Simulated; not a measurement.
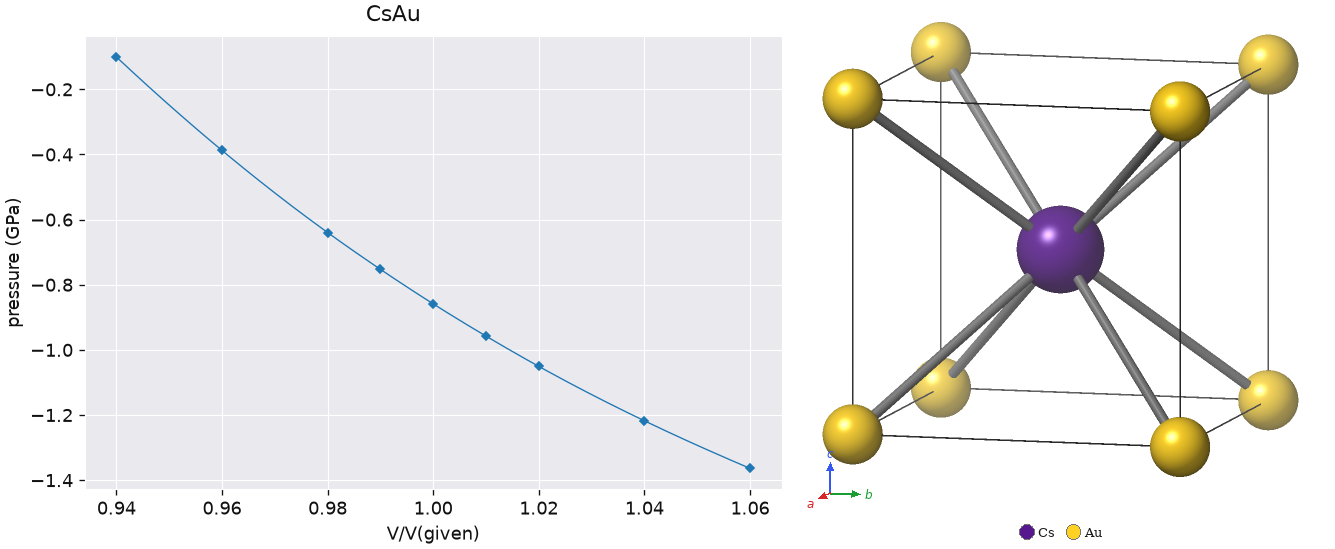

Plotted: pressure against V/V(given) for CsAu, space group Pm-3m (No. 221). The conventional cell is drawn beside the plot.

Structure:
```
Cs Au
1.0
     4.25800    0.00000    0.00000
     0.00000    4.25800    0.00000
     0.00000    0.00000    4.25800
Cs Au
1 1
Direct
  0.50000 0.50000 0.50000
  0.00000 0.00000 0.00000
```

Computed with an electronic-structure code: periodic Kohn-Sham DFT of a crystal at fixed atoms, scaled to the stated factor times the given cell; pressure positive in compression. Level: PBEsol, no spin-orbit coupling.

- method: frozen-core PAW
- relativity: scalar
- k mesh: 10×10×10
- occupations: Fermi–Dirac
- smearing width: 0.05 eV
- wave cutoff: 420 eV
- PAW set: soft_2

V(given) is 38.60 Å³/atom.

> Read off the course of the pressure.

It falls from −0.101 GPa at V/V(given) 0.94 to −1.364 GPa at 1.06.

Keep in mind: PAW files made with PBE; no spin-orbit coupling on heavy atoms; the volumes run don't bracket the minimum of the energy, so any equilibrium value is extrapolated.

Time and hardware: 9 timed runs behind this (inputs of 2 atoms) took 5.9 to 16 s of wall time each (median 6.1 s), on one thread of Arm Neoverse V2. Launch command: `dft run input.yaml --threads 1 --pin off --max-ram 3072MiB --backend cpu --events-out ev --progress --plain --runs-dir out`. The hosts were shared, and the program was a development build.
